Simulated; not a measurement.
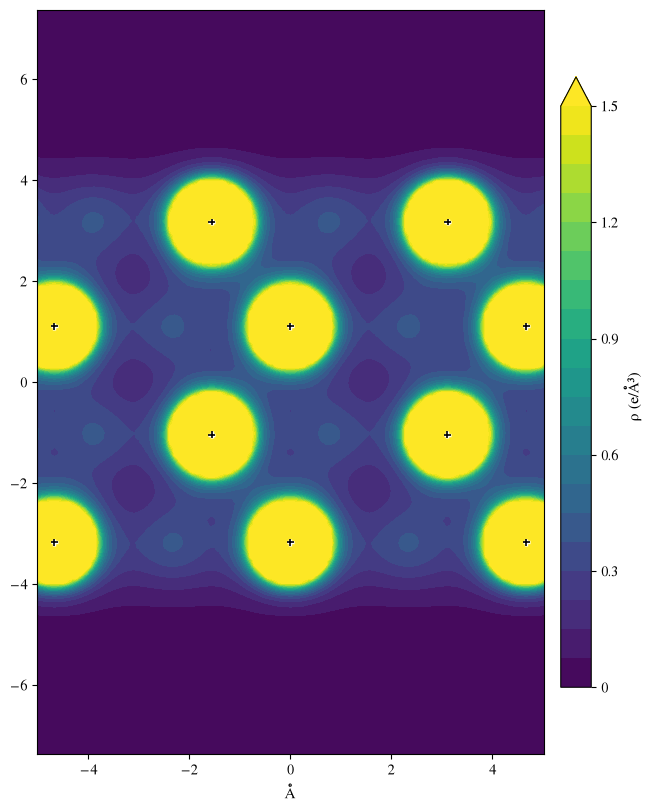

The valence pseudo-density on a plane through atoms (crosses mark nuclei in the plane).

All numbers below come from DFT PBE+D3(BJ), scalar-relativistic, plane waves, PAW.

Candidates:
A. Zr$_{8}$TeS$_{23}$ (cell charge −1, with a compensating background) (cell with a defect), a = 8.83 Å, b = 8.83 Å, c = 8.90 Å, α = 94.05°, β = 94.05°, γ = 109.67°. The program warned that a starting moment wasn't kept; spin-polarised, but the moments vanished.
B. Al (slab), a = 8.45 Å, b = 8.45 Å, c = 21.97 Å, α = 90.00°, β = 90.00°, γ = 90.00°. Relaxed with some atoms held in place (force components of up to 0.4 eV/Å remain on those).
C. Ru (slab), a = 5.40 Å, b = 5.40 Å, c = 26.59 Å, α = 90.00°, β = 90.00°, γ = 120.00°. Not relaxed (largest force component 0.6 eV/Å); computed without spin polarisation.

Which candidate gave the map?

Answer. Candidate C: Ru on the (110) plane of the calculation cell, a cut from vacuum to vacuum, which holds Ru. Ru–Ru (2.59 Å): ρ at the midpoint is about 0.48 e/Å³. Ru–Ru (2.64 Å): ρ is about 0.44 e/Å³ halfway.

Wall time of the runs: PBE+D3(BJ) single point (16 atoms), 12 s on 8 threads; PBE+D3(BJ) relaxation (2 runs, 32 to 36 atoms), 46 s to 5.2 min each on 4 threads. They ran on various AMD EPYC, Arm Neoverse and Intel Xeon processors. This isn't a like-for-like benchmark. The hosts were shared with other jobs. The program was a development build.
